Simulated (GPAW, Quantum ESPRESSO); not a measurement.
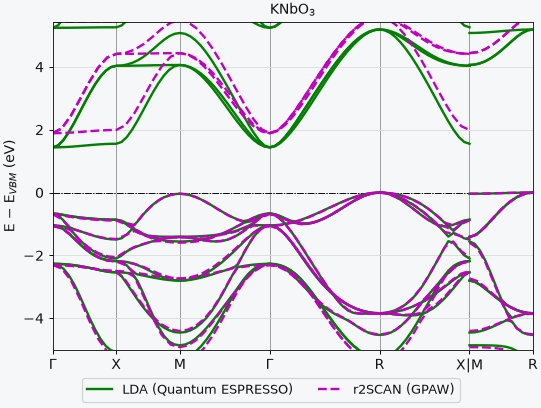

Band structures of cubic perovskite-type KNbO₃, space group Pm-3m (No. 221), 5 atoms in the cell (cubic a = 4.029 Å), by two methods on the same cell. Each is counted from its own valence-band top.

### How do the methods compare?

LDA (Quantum ESPRESSO) gives a gap of 1.44 eV along the path and r2SCAN (GPAW) gives a gap of 1.89 eV along the path.

Settings. LDA (Quantum ESPRESSO): PseudoDojo 0.4.1 SR LDA standard, no spin polarisation, no spin-orbit coupling, 5×5×5 k mesh, 1143 eV cutoff, Fermi-Dirac smearing of 0.05 eV (Quantum ESPRESSO 7.5). r2SCAN (GPAW): GPAW PAW data sets (gpaw-data 1.2.1), collinear spin, random start that ends with little or no moment, no spin-orbit coupling, 5×5×5 k mesh, 800 eV cutoff, Fermi-Dirac smearing of 0.05 eV (GPAW 26.7.0).

The two runs differ in program as well. The cell is at −10 GPa in LDA (Quantum ESPRESSO) and −6 GPa in r2SCAN (GPAW). LDA, GGA and most meta-GGA functionals understate gaps. KNbO3 is cubic only at high temperature; at room temperature it is distorted. r2SCAN (GPAW): the PAW data sets were made with another functional.

Wall time with 5 atoms in the input: Quantum ESPRESSO, 8.8 min on one thread of Arm Neoverse V2. Time covers all that its run computed. The hosts were shared with other jobs, which can slow a run.
